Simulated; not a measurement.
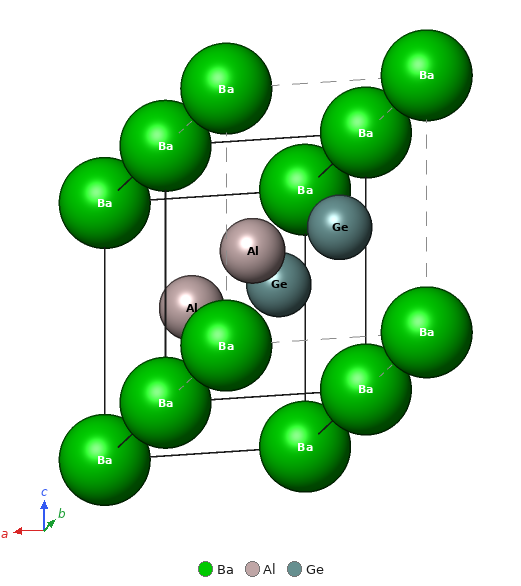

We look at a spheres-only model of the crystal from a general direction. Shown are 1×2×1 repeats of the simulation cell, one of them outlined in solid lines.

The calculation's input:
```yaml
crystal:
  lattice:
    - [4.4377104325, 0.0, 0.0]
    - [-2.2188552163, 3.8431699692, 0.0]
    - [0.0, 0.0, 5.8004692077]
  atoms:
    - { symbol: Ba, position: [0.0, 0.0, 0.0] }
    - { symbol: Al, position: [0.66666667, 0.33333333, 0.5] }
    - { symbol: Ge, position: [0.33333333, 0.66666667, 0.5] }
basis:
  ecutwfc: 420
kpoints:
  mp_grid: { grid: [12, 12, 8] }
hamiltonian:
  xc: pbe
scf:
  occupations: { method: gaussian, width: 0.1 }
output:
  forces: true
  stress: true
  eigenvalues: true
```
Run as:
```sh
dft run input.yaml --threads 1 --pin off --max-ram 1331MiB --backend cpu --events-out ev --progress --plain --runs-dir out
```

Results below were computed with DFT PBE, scalar-relativistic, plane waves, PAW; the settings were a cutoff energy of 420 eV, a 12×12×8 grid in reciprocal space, Gaussian smearing of 0.1 eV, no spin polarisation.

How large a gap does the method give, if there is one?

No gap: in this calculation bands cross the Fermi level.

Under what pressure is the structure?

The computed pressure is -3.7 GPa (stretched: it would shrink). The stress isn't hydrostatic: its largest component is 5.9 GPa in size.

The structure comes from a structure listed in the Materials Project. The cell was then strained or its atoms displaced on purpose. An electronic-structure calculation with the program was run on it.

The PBE single point behind this (3 atoms in its input) took 9.3 s of wall time on one thread (processor not recorded). The program was a development build.
